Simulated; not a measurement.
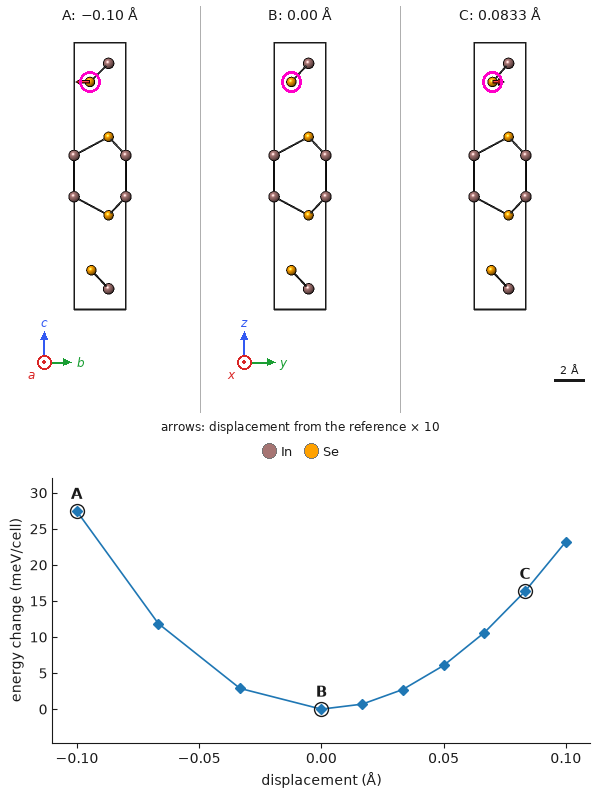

Crystalline InSe (P-6m2): a Se atom (one in each cell of 8 atoms) is moved along Cartesian [0 1 0], all else fixed. The lettered frames are marked on the plot. A ball-and-stick model of the cell of the calculation, seen along the a axis. The ringed atoms are those of the scanned coordinate. Red arrows: displacements from the reference.

Theory: DFT PBEsol, scalar-relativistic, plane waves, PAW. Set-up: plane-wave cutoff 420 eV; k-point mesh 12 × 12 × 2; occupations gaussian; smearing width 0.05 eV; no spin polarisation. Energies (free energies at the smearing named) are counted from the cell as listed in its source, which wasn't relaxed.

What does the scan show?

The lowest computed point lies at the displacement 0.00 Å (0.0 meV/cell). A fit over the points gives a curvature at zero of about 5.1 eV/Å². The well is lopsided: at ±0.1000 Å the energy is 1.2 times higher on the negative side. At the highest point the shortest interatomic distance is 2.57 Å, against 2.65 Å in the reference. The distortion takes the space group from P-6m2 to Cm.

Run times: 10 of the runs behind this (PBEsol single point; inputs of 8 atoms) needed 35 to 89 s of wall time each (median 62 s), on 2 threads of Intel Xeon at 2.7 GHz. The hosts were shared with other jobs. The program was a development build.
